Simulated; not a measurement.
# TiRh: 6 runs along one coordinate

System: TiRh (Pmm2, 2 atoms in the cell).
Method: DFT r2SCAN, scalar-relativistic, plane waves, PAW, no spin polarisation.

The 6 runs differ only in the geometry, by a shift of atoms along one path in a fixed cell. The shift s is measured from run 4: Ti1 moves along the Cartesian direction (0.00, 1.00, 0.00). The structure derives from an entry of the Crystallography Open Database.

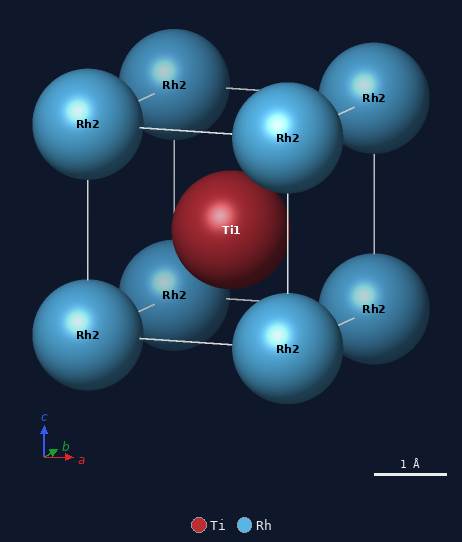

Figure 1. The structure of run 4 (spheres-only view of the cell of the calculation, set on other vectors, seen slightly off an axis; atoms are numbered from 1 in the order of the input). An atom can appear more than once, as a periodic image.

## Input of run 4
```yaml
crystal:
  lattice:
    - [2.988, 0.0, 0.0]
    - [0.0, 2.988, 0.0]
    - [0.0, 0.0, 3.35]
  atoms:
    - { symbol: Ti, position: [0.5, 0.562751004, 0.5] }
    - { symbol: Rh, position: [0.0, 0.0, 0.0] }
basis:
  ecutwfc: 500
kpoints:
  mp_grid: { grid: [16, 16, 14] }
hamiltonian:
  xc: r2scan
scf:
  occupations: { method: gaussian, width: 0.15 }
output:
  forces: true
  stress: true
  eigenvalues: true
```

Command:
```bash
dft run input.yaml --threads 1 --pin off --max-ram 2560MiB --backend cpu --events-out ev --progress --plain --runs-dir out
```

Lattice vectors (Å) and fractional positions of run 4:
```
   2.988000    0.000000    0.000000
   0.000000    2.988000    0.000000
   0.000000    0.000000    3.350000
Ti  0.500000  0.562751  0.500000
Rh  0.000000  0.000000  0.000000
```

Run 3 differs from it as follows:
```diff
-    - { symbol: Ti, position: [0.5, 0.562751004, 0.5] }
+    - { symbol: Ti, position: [0.5, 0.5418340027, 0.5] }
```

## Results, with one run withheld

| run | shift s of Ti1 (Å) | free energy per atom, from the lowest run given (meV) | pressure (GPa) | force along the path (eV/Å) |
| --- | --- | --- | --- | --- |
| 1 | −0.6875 | 157.69 | 8.07 | 1.512 |
| 2 | −0.4375 | 23.19 | 0.18 | 0.822 |
| 3 | −0.0625 | ? | ? | ? |
| 4 | 0.0000 | 0.00 | −1.21 | −0.658 |
| 5 | 0.1875 | 81.42 | 3.83 | −1.015 |
| 6 | 0.2500 | 115.53 | 5.89 | −1.198 |

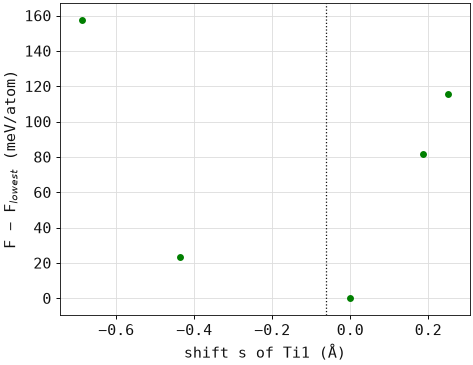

Figure 2. Free energy per atom of the runs given; the dotted line marks run 3.

What should run 3 give?

A cubic polynomial in the coordinate, fitted to the 5 runs given, misses them by at most 2.39 meV per atom. With x = s + 0.1375, it reads F = −22.301 + 67.793 x + 738.84 x² + 36.747 x³ (meV per atom). At run 3 it gives −13.05 meV per atom, and the run itself gives −17.53. The slope of the fit gives a force −dF/ds of −0.358 eV/Å along the path (summed over the atoms that move), and the printed forces give −0.459 eV/Å. The fit has its minimum at s = −0.1835 Å. The fit misses that run by 4.48 meV per atom.

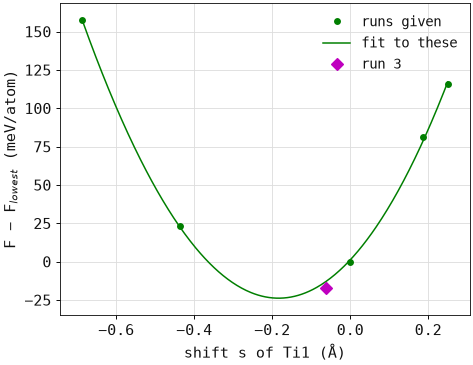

Figure 3. The fit and the withheld run.

## Output, shortened to warnings, some set-up lines, iterations and results (run 3)
```
Basis set: ecut = 500 eV, 757 PW (Γ), exchange–correlation on 96×96×100 points (64 copies of the dense FFT grid, shifted against one another)
Symmetry: 4 space group operations
k-points: 648 of 3584 (time reversal used)
Initial density: superposition of atomic densities (neutral atoms: chi_scale 0, normalization atom), corrected by the library's trained network
[...]
SCF iter   1: F=—  HF=-8921.227525 eV  |F-HF|=—  |Δ(HF+E_count)|=         —  Δρ=2.79e-2  dr2=3.82e-1  dr2_τ=2.76e-2  ethr=1.77e-3  ⟨swp⟩=4.2  Hψ=47989  notcnv=0
SCF iter   2: F=—  HF=-8921.224181 eV  |F-HF|=—  |Δ(HF+E_count)|=   3.34e-3  Δρ=2.17e-2  dr2=1.67e-1  dr2_τ=3.03e-2  ethr=1.32e-3  ⟨swp⟩=2.0  Hψ=19956  notcnv=0  defer=17
SCF iter   3: F=—  HF=-8921.213814 eV  |F-HF|=—  |Δ(HF+E_count)|=   1.04e-2  Δρ=3.65e-3  dr2=2.91e-3  dr2_τ=1.98e-4  ethr=5.75e-4  ⟨swp⟩=2.1  Hψ=15723  notcnv=0  defer=17
SCF iter   4: F=—  HF=-8921.214700 eV  |F-HF|=—  |Δ(HF+E_count)|=   8.86e-4  Δρ=3.47e-3  dr2=3.46e-3  dr2_τ=3.43e-4  ethr=1.00e-5  ⟨swp⟩=2.0  Hψ=16165  notcnv=0  defer=17
SCF iter   5: F=—  HF=-8921.214765 eV  |F-HF|=—  |Δ(HF+E_count)|=   6.53e-5  Δρ=4.59e-4  dr2=1.54e-5  dr2_τ=3.44e-6  ethr=1.00e-5  ⟨swp⟩=2.2  Hψ=17845  notcnv=0  defer=17
SCF iter   6: F=—  HF=-8921.214782 eV  |F-HF|=—  |Δ(HF+E_count)|=   1.72e-5  Δρ=9.09e-5  dr2=1.61e-6  dr2_τ=1.31e-7  ethr=5.32e-8  ⟨swp⟩=2.0  Hψ=21818  notcnv=0  defer=16
SCF iter   7: F=-8921.214782 eV  HF=-8921.214782 eV  |F-HF|=3.76e-8  |Δ(HF+E_count)|=   4.13e-7  Δρ=2.33e-5  dr2=5.32e-8  dr2_τ=4.73e-9  ethr=3.45e-10  ⟨swp⟩=3.1  Hψ=51405  …
SCF 1 converged in 7 iterations: F = -8921.214782 eV  dr2 = 5.32e-8
SCF converged after 7 iterations
Free energy (F): -8921.214782 eV
Harris-Foulkes:  -8921.214782 eV  (|F-HF|=3.76e-8)
Internal energy: -8921.185823 eV  (E = F + TS)
E sigma→0 (E₀):  -8921.200303 eV
Entropy (-TS):   -0.028959 eV (-14.480 meV/atom)
Fermi energy:    18.473193 eV
--- Per-component energies (eV) ---
  E_band       = -290.480744
  E_kinetic    = 846.134277
  E_local      = -2478.473970  (includes V_loc(G=0)·N_el)
  E_nonlocal   = 361.136673
  E_hartree    = 926.377748
  E_xc         = -310.685344
  E_vxc        = -448.887982  (∫ρ·V_xc dr)
  E_paw        = -4660.372495  (= ΣΔE_a)
  E_vpaw       = -453.988668  (= ΣTr[D̂ρ^β])
  E_aug_tail   = 0.000727  (compensation charges beyond the density's cutoff)
  E_vtau       = 30.838202  (kinetic-family band-sum trace: ∫τ·v_τ [+ j·A + Jᵃ·Aᵃ] dr)
  E_ewald      = -3604.680024
  E_core_change = -0.623417  (= ΣΔE_core)
  E_smearing   = -0.028959  (= −TS)
  E_closure    = -0.000000  (closes the sum)
  Σ components = -8921.214782   (vs F -8921.214782, Δ=0.00e0)
--- Forces (eV/Å), atoms counted from 1 ---
  atom   1  Ti     0.00000000    -0.45865389     0.00000000
  atom   2  Rh     0.00000000     0.45874544     0.00000000
  max |Σ_I F_I| component: 9.15e-5 eV/Å
--- Stress (GPa, compression-positive) ---
       -2.440491       0.000000       0.000000
        0.000000      -3.532593       0.000000
        0.000000       0.000000      -0.770932
  P = ⅓ Tr σ = -2.2480 GPa (-22.480 kbar)
```

Time and hardware: 6 timed runs behind this (r2SCAN single point; inputs of 2 atoms) needed 62 to 78 s of wall time each (median 65 s), on one thread of Arm Neoverse V2. The hosts were shared, so the times are rough. The program was a development build.
